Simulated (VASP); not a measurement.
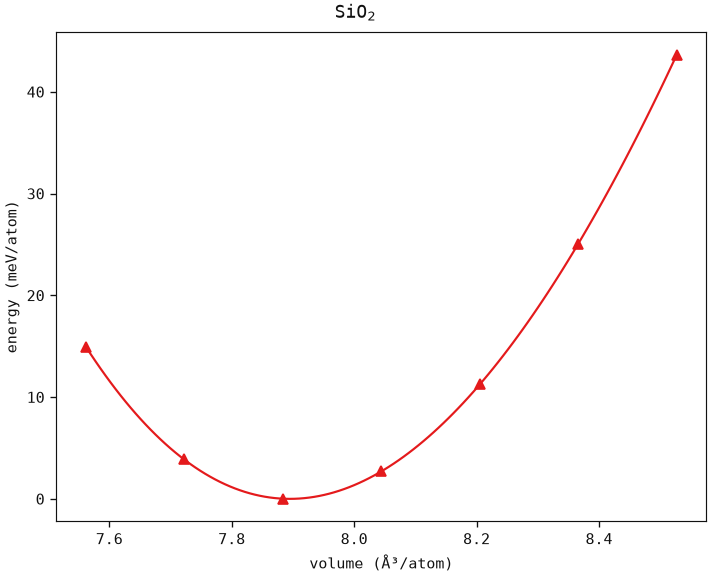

The plot gives the computed energy against volume for SiO₂, space group P4_2/mnm (No. 136).

Starting cell:
```yaml
crystal:
  lattice:
    - [4.23317, 0.00000, 0.00000]
    - [0.00000, 4.23317, 0.00000]
    - [0.00000, 0.00000, 2.69349]
  atoms:
    - { symbol: Si, position: [0.00000, 0.00000, 0.00000] }
    - { symbol: Si, position: [0.50000, 0.50000, 0.50000] }
    - { symbol: O, position: [0.80684, 0.19316, 0.50000] }
    - { symbol: O, position: [0.30684, 0.30684, 0.00000] }
    - { symbol: O, position: [0.19316, 0.80684, 0.50000] }
    - { symbol: O, position: [0.69316, 0.69316, 0.00000] }
```

Calculation (VASP 6.6.1): plane-wave DFT, no spin polarisation; energies at scaled volumes of the given cell, shape and fractions fixed, counted from the fit's minimum, third-order Birch-Murnaghan fit. Level: PBEsol.

- k mesh: 6×6×10
- occupations: Fermi–Dirac
- smearing width: 0.05 eV
- potentials: VASP PAW PBE potentials, recommended
- wave cutoff: 520 eV

This calculation gives: equilibrium volume 7.89 Å³/atom and bulk modulus 316 GPa.

Now Si is replaced by Sn on all its sites, which gives SnO₂ in the same structure. How do these quantities change?

The equilibrium volume rises from 7.89 to 12.24 Å³/atom (+55 %) and the bulk modulus falls from 316 to 198 GPa (−37 %).

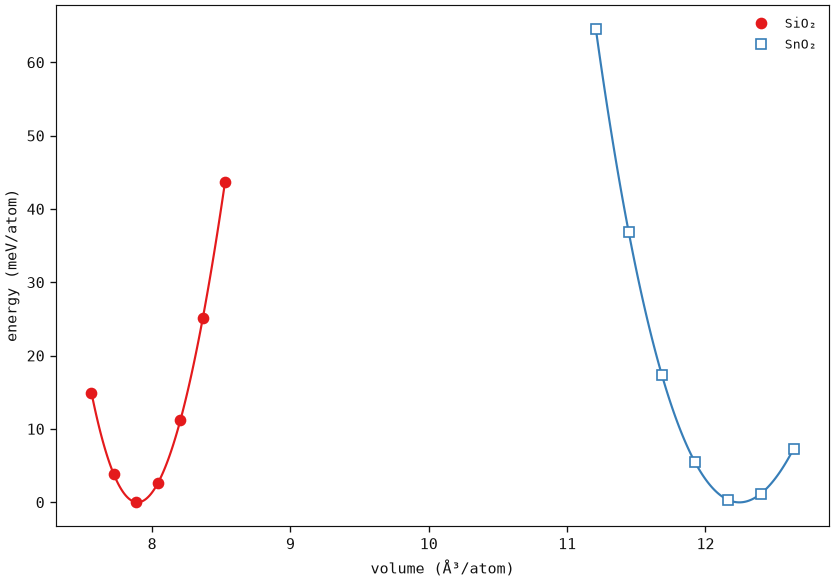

The two results together.

For both, limits of the calculation: the atomic fractions, and in a volume scan the shape, are frozen while scaling, which makes layered, chain and framework solids too stiff.

V0 and the bulk modulus come from third-order Birch–Murnaghan fits.

Wall time of the runs with 6 atoms in the input: PBEsol single point (2 runs), 19 to 45 s each; PBEsol equation of state (14 runs), 19 s to 5.2 min each. They ran on 2 MPI ranks of AMD EPYC 7R43 (Zen 3) or Intel Xeon 6975P-C (Granite Rapids). Launch command: `mpirun -np 2 vasp_std > vasp.out`. Each time covers all that its run computed. The hosts were shared with other jobs.
